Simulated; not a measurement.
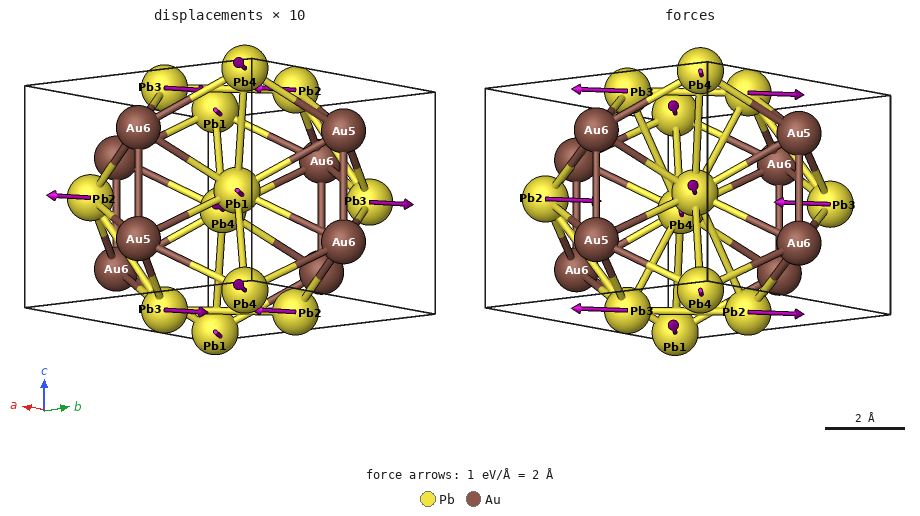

Left: crystalline Pb$_{2}$Au (set up in Ibam) in its unrelaxed database cell, with purple arrows for the displacements applied to it (without the part that the change of the cell carries along). Right: the displaced structure with the computed forces. Besides, the cell is strained by −0.1 % along a, −1.2 % along c, −2.0 % along b (volume −3.4 %). Style: ball-and-stick. Shown: the conventional cell (2 times the calculation's cell), from a free direction. Lengths and directions refer to the drawn axes.

The calculation used DFT PBE, scalar-relativistic, plane waves, PAW. (plane-wave cutoff 420 eV; k-point mesh 8 × 8 × 8; occupations gaussian; smearing width 0.1 eV; no spin polarisation)

Question: Describe the distortion and the response.

Answer: The Pb atoms are displaced by 0.12 Å relative to the cell: Pb2 0.12 Å along [2 −1 0]. No relaxation follows. Energy change: +39.2 meV per atom. The pressure goes from 1.7 to 3.9 GPa. The principal stresses (compression positive) are 4.5 GPa along b, 3.7 GPa along a, 3.5 GPa along c. The largest forces, 0.75 eV/Å, act on Pb1, Pb2, Pb3 and Pb4; on Pb2 it points along [−3 2 0]. The forces point straight back along the displacements (cosine −0.99). It is metallic before and after. Among the bonded contacts that change: Pb–Pb 3.353 → 3.082 Å, Pb–Pb 3.711 → 3.550 Å, Pb–Pb 3.431 → 3.527 Å, Au–Pb 3.136 → 3.097 to 3.181 Å. The space group stays Ibam (No. 72).

Time and hardware: of two timed runs behind this (PBE single point; inputs of 6 atoms), the shorter took 58 s of wall time and the longer 60 s, on one thread (processor not recorded). The program was a development build.
